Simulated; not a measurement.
**Two runs on AlGaN₂**

System: AlGaN₂ (P1, 4 atoms in the cell).
Method of run A: DFT r2SCAN, scalar-relativistic, plane waves, PAW, no spin polarisation.

The structure derives from a Materials Project entry. Text and figures count atoms from 1; the logs count them from 0 in places.

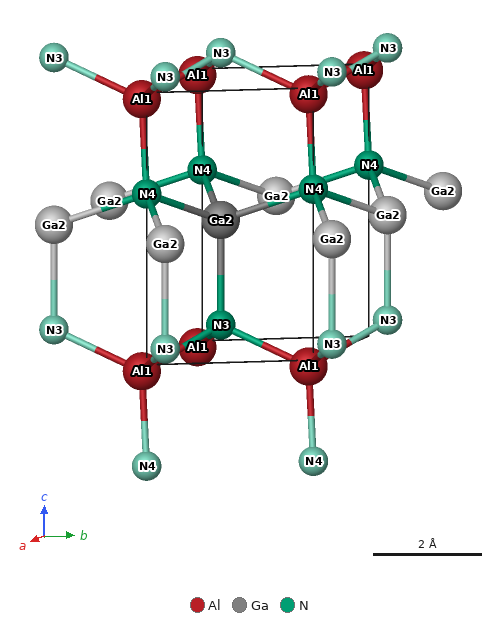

The input geometry (ball-and-stick view of the cell of the calculation, seen slightly off an axis; neighbours outside the cell are drawn fainter; atoms are numbered from 1 in the order of the input). An atom can appear more than once, as a periodic image.

**The input, run A**
```yaml
crystal:
  lattice:
    - [3.1452826441, 0.0, 0.0]
    - [-1.572641322, 2.7238946719, 0.0]
    - [0.0, 0.0, 5.09689373]
  atoms:
    - { symbol: Al, position: [-0.0723848781, -0.0529894084, 0.9709450381] }
    - { symbol: Ga, position: [0.6666666667, 0.3333333333, 0.49717421] }
    - { symbol: "N", position: [0.6666666667, 0.3333333333, 0.11180364] }
    - { symbol: "N", position: [0.0, 0.0, 0.62815839] }
basis:
  ecutwfc: 500
kpoints:
  mp_grid: { grid: [12, 12, 6] }
hamiltonian:
  xc: r2scan
scf:
  occupations: { method: gaussian, width: 0.05 }
output:
  forces: true
  stress: true
  eigenvalues: true
```

Launched with:
```bash
dft run input.yaml --threads 1 --pin off --max-ram 2560MiB --backend cpu --events-out ev --progress --plain --runs-dir out
```

Hardware: 1 thread of Intel Xeon @ 2.50GHz (Skylake/Cascade Lake), 189 GiB of memory available, shared host.

**Output, shortened to warnings, some set-up lines, iterations and results (run A)**
```
Basis set: ecut = 500 eV, 1099 PW (Γ), exchange–correlation on 96×96×160 points (64 copies of the dense FFT grid, shifted against one another)
Symmetry: 1 space group operations
k-points: 436 of 864 (time reversal used)
Initial density: superposition of atomic densities (neutral atoms: chi_scale 0, normalization atom), corrected by the library's trained network
[...]
SCF iter   1: F=—  HF=-5104.273731 eV  |F-HF|=—  |Δ(HF+E_count)|=         —  Δρ=1.00e-2  dr2=2.69e-2  dr2_τ=2.62e-1  ethr=1.77e-3  ⟨swp⟩=5.3  Hψ=37878  notcnv=0
SCF iter   2: F=—  HF=-5104.371877 eV  |F-HF|=—  |Δ(HF+E_count)|=   9.81e-2  Δρ=4.52e-3  dr2=5.40e-3  dr2_τ=1.87e-4  ethr=1.04e-4  ⟨swp⟩=2.1  Hψ=18375  notcnv=0
SCF iter   3: F=—  HF=-5104.371625 eV  |F-HF|=—  |Δ(HF+E_count)|=   2.51e-4  Δρ=2.78e-3  dr2=1.30e-3  dr2_τ=7.64e-5  ethr=2.08e-5  ⟨swp⟩=2.0  Hψ=14121  notcnv=0
SCF iter   4: F=—  HF=-5104.371609 eV  |F-HF|=—  |Δ(HF+E_count)|=   1.60e-5  Δρ=5.58e-4  dr2=1.62e-4  dr2_τ=4.37e-5  ethr=5.01e-6  ⟨swp⟩=3.0  Hψ=13080  notcnv=0
SCF iter   5: F=—  HF=-5104.371578 eV  |F-HF|=—  |Δ(HF+E_count)|=   3.14e-5  Δρ=1.18e-4  dr2=5.83e-6  dr2_τ=4.04e-7  ethr=6.22e-7  ⟨swp⟩=2.0  Hψ=10093  notcnv=0
SCF iter   6: F=—  HF=-5104.371576 eV  |F-HF|=—  |Δ(HF+E_count)|=   1.97e-6  Δρ=5.14e-5  dr2=9.60e-7  dr2_τ=8.49e-8  ethr=2.24e-8  ⟨swp⟩=2.0  Hψ=12734  notcnv=0
SCF iter   7: F=—  HF=-5104.371576 eV  |F-HF|=—  |Δ(HF+E_count)|=   3.05e-9  Δρ=2.53e-5  dr2=2.79e-7  dr2_τ=2.27e-8  ethr=3.69e-9  ⟨swp⟩=2.0  Hψ=10317  notcnv=0
SCF iter   8: F=-5104.371576 eV  HF=-5104.371576 eV  |F-HF|=7.34e-10  |Δ(HF+E_count)|=   4.38e-8  Δρ=3.06e-6  dr2=2.81e-9  dr2_τ=2.31e-10  ethr=3.85e-10  ⟨swp⟩=4.0  Hψ=25374  …
SCF 1 converged in 8 iterations: F = -5104.371576 eV  dr2 = 2.81e-9
SCF converged after 8 iterations
Free energy (F): -5104.371576 eV
Harris-Foulkes:  -5104.371576 eV  (|F-HF|=7.34e-10)
Internal energy: -5104.371576 eV  (E = F + TS)
E sigma→0 (E₀):  -5104.371576 eV
Fermi energy:    10.009050 eV
--- Per-component energies (eV) ---
  E_band       = -15.006721
  E_kinetic    = 408.327774
  E_local      = -2565.929890  (includes V_loc(G=0)·N_el)
  E_nonlocal   = 531.433675
  E_hartree    = 1168.159523
  E_xc         = -220.650398
  E_vxc        = -262.818524  (∫ρ·V_xc dr)
  E_paw        = -2740.282267  (= ΣΔE_a)
  E_vpaw       = -476.581866  (= ΣTr[D̂ρ^β])
  E_aug_tail   = -0.000006  (compensation charges beyond the density's cutoff)
  E_vtau       = 14.243228  (kinetic-family band-sum trace: ∫τ·v_τ [+ j·A + Jᵃ·Aᵃ] dr)
  E_ewald      = -1684.657679
  E_core_change = -0.772307  (= ΣΔE_core)
  E_smearing   = -0.000000  (= −TS)
  E_closure    = -0.000000  (closes the sum)
  Σ components = -5104.371576   (vs F -5104.371576, Δ=0.00e0)
--- Forces (eV/Å), atoms counted from 1 ---
  atom   1  Al     0.84079244     1.61732699     3.57992973
  atom   2  Ga    -0.05419183    -0.08789496    -1.31850193
  atom   3  N     -0.70701118    -1.44943069    -0.46529666
  atom   4  N     -0.07959638    -0.08001300    -1.79609977
  max |Σ_I F_I| component: 3.14e-5 eV/Å
--- Stress (GPa, compression-positive) ---
       -2.350357      -1.559428      -1.115968
       -1.559339       2.768881      -2.848247
       -1.116026      -2.847919       9.069389
  P = ⅓ Tr σ = 3.1626 GPa (31.626 kbar)
```

Run B used a changed input.

**The two runs side by side**

| quantity | run A | run B |
| --- | --- | --- |
| outcome | converged | converged |
| free energy per atom (eV) | −1276.0929 | −1276.1729 |
| gap on the mesh (eV) | 2.80 | 3.22 |
| pressure (GPa) | 3.16 | 0.49 |
| largest force (eV/Å) | 4.017 | 2.528 |
| SCF iterations | 8 | 8 |
| irreducible k-points | 436 | 436 |
| plane waves at Γ | 1099 | 1099 |
| wall time (shared host) | 1.8 min | 1.8 min |

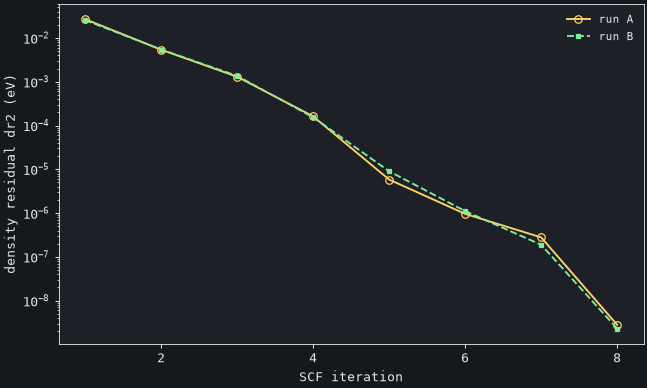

Convergence of the two runs: density residual dr2 against the SCF iteration. Run A takes 8 iterations in all, and run B takes 8.

Which change of the input explains these differences?

The change (lines with − go, lines with + come):
```diff
-    - { symbol: Al, position: [-0.0723848781, -0.0529894084, 0.9709450381] }
+    - { symbol: Al, position: [0.036192439, 0.0264947042, 1.013423136] }
```

With the same functional and potentials, run B lies 80.0 meV per atom lower. The gap on the mesh goes from 2.80 to 3.22 eV. The pressure goes from 3.16 to 0.49 GPa. The largest force goes from 4.017 to 2.528 eV/Å. The number of SCF iterations is the same.

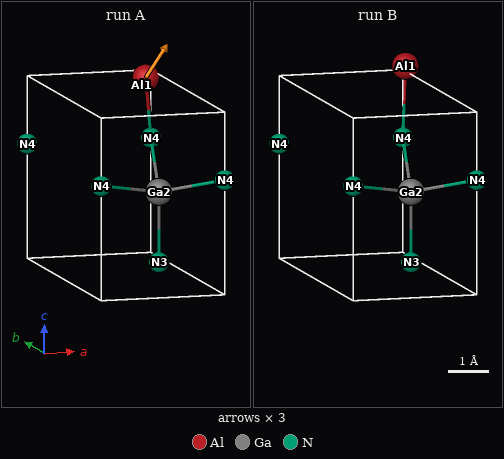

The two input geometries at one scale (ball-and-stick view of the cell of the calculation, seen at an oblique angle). The orange arrows on the first give the shifts of the atoms relative to the cell, magnified 3 times. Al1 moves most: 0.37 Å. Ga and N stay in place. The cell stays as it was. Among the contacts that change: Al1–N3 2.138 → 1.789 Å, Al1–N4 1.759 → 1.966 Å.

**Output, shortened to warnings, some set-up lines, iterations and results (run B)**
```
Basis set: ecut = 500 eV, 1099 PW (Γ), exchange–correlation on 96×96×160 points (64 copies of the dense FFT grid, shifted against one another)
Symmetry: 1 space group operations
k-points: 436 of 864 (time reversal used)
Initial density: superposition of atomic densities (neutral atoms: chi_scale 0, normalization atom), corrected by the library's trained network
[...]
SCF iter   1: F=—  HF=-5104.593392 eV  |F-HF|=—  |Δ(HF+E_count)|=         —  Δρ=9.89e-3  dr2=2.55e-2  dr2_τ=2.49e-1  ethr=1.77e-3  ⟨swp⟩=5.5  Hψ=38053  notcnv=0
SCF iter   2: F=—  HF=-5104.691909 eV  |F-HF|=—  |Δ(HF+E_count)|=   9.85e-2  Δρ=4.49e-3  dr2=5.44e-3  dr2_τ=2.07e-4  ethr=9.82e-5  ⟨swp⟩=2.1  Hψ=18370  notcnv=0
SCF iter   3: F=—  HF=-5104.691629 eV  |F-HF|=—  |Δ(HF+E_count)|=   2.80e-4  Δρ=2.79e-3  dr2=1.36e-3  dr2_τ=1.04e-4  ethr=2.09e-5  ⟨swp⟩=2.0  Hψ=14139  notcnv=0
SCF iter   4: F=—  HF=-5104.691543 eV  |F-HF|=—  |Δ(HF+E_count)|=   8.62e-5  Δρ=5.91e-4  dr2=1.54e-4  dr2_τ=4.41e-5  ethr=5.25e-6  ⟨swp⟩=3.0  Hψ=13076  notcnv=0
SCF iter   5: F=—  HF=-5104.691522 eV  |F-HF|=—  |Δ(HF+E_count)|=   2.05e-5  Δρ=1.47e-4  dr2=9.01e-6  dr2_τ=9.90e-7  ethr=5.91e-7  ⟨swp⟩=2.0  Hψ=11675  notcnv=0
SCF iter   6: F=—  HF=-5104.691521 eV  |F-HF|=—  |Δ(HF+E_count)|=   1.68e-6  Δρ=5.71e-5  dr2=1.11e-6  dr2_τ=1.84e-7  ethr=3.46e-8  ⟨swp⟩=2.0  Hψ=11751  notcnv=0
SCF iter   7: F=—  HF=-5104.691520 eV  |F-HF|=—  |Δ(HF+E_count)|=   4.87e-8  Δρ=2.42e-5  dr2=1.89e-7  dr2_τ=1.07e-8  ethr=4.26e-9  ⟨swp⟩=2.0  Hψ=10173  notcnv=0
SCF iter   8: F=-5104.691521 eV  HF=-5104.691520 eV  |F-HF|=4.70e-10  |Δ(HF+E_count)|=   1.20e-8  Δρ=3.86e-6  dr2=2.31e-9  dr2_τ=1.22e-10  ethr=3.85e-10  ⟨swp⟩=4.0  Hψ=24742  …
SCF 1 converged in 8 iterations: F = -5104.691521 eV  dr2 = 2.31e-9
SCF converged after 8 iterations
Free energy (F): -5104.691521 eV
Harris-Foulkes:  -5104.691520 eV  (|F-HF|=4.70e-10)
Internal energy: -5104.691521 eV  (E = F + TS)
E sigma→0 (E₀):  -5104.691521 eV
Fermi energy:    10.088918 eV
--- Per-component energies (eV) ---
  E_band       = -11.107852
  E_kinetic    = 407.661034
  E_local      = -2564.160709  (includes V_loc(G=0)·N_el)
  E_nonlocal   = 530.722412
  E_hartree    = 1169.481532
  E_xc         = -220.672523
  E_vxc        = -262.891360  (∫ρ·V_xc dr)
  E_paw        = -2739.659778  (= ΣΔE_a)
  E_vpaw       = -475.663071  (= ΣTr[D̂ρ^β])
  E_aug_tail   = -0.000006  (compensation charges beyond the density's cutoff)
  E_vtau       = 14.261923  (kinetic-family band-sum trace: ∫τ·v_τ [+ j·A + Jᵃ·Aᵃ] dr)
  E_ewald      = -1687.291174
  E_core_change = -0.772307  (= ΣΔE_core)
  E_smearing   = -0.000000  (= −TS)
  E_closure    = -0.000000  (closes the sum)
  Σ components = -5104.691521   (vs F -5104.691521, Δ=0.00e0)
--- Forces (eV/Å), atoms counted from 1 ---
  atom   1  Al    -1.55275794    -1.25766697    -1.54798554
  atom   2  Ga     0.04358756     0.03665124     0.62716827
  atom   3  N      1.39441200     1.10477870     0.58712450
  atom   4  N      0.11476725     0.11624392     0.33376729
  max |Σ_I F_I| component: 7.45e-5 eV/Å
--- Stress (GPa, compression-positive) ---
        4.629874       3.013678       1.632235
        3.013766      -0.627525       1.126289
        1.632193       1.126223      -2.535435
  P = ⅓ Tr σ = 0.4890 GPa (4.890 kbar)
```
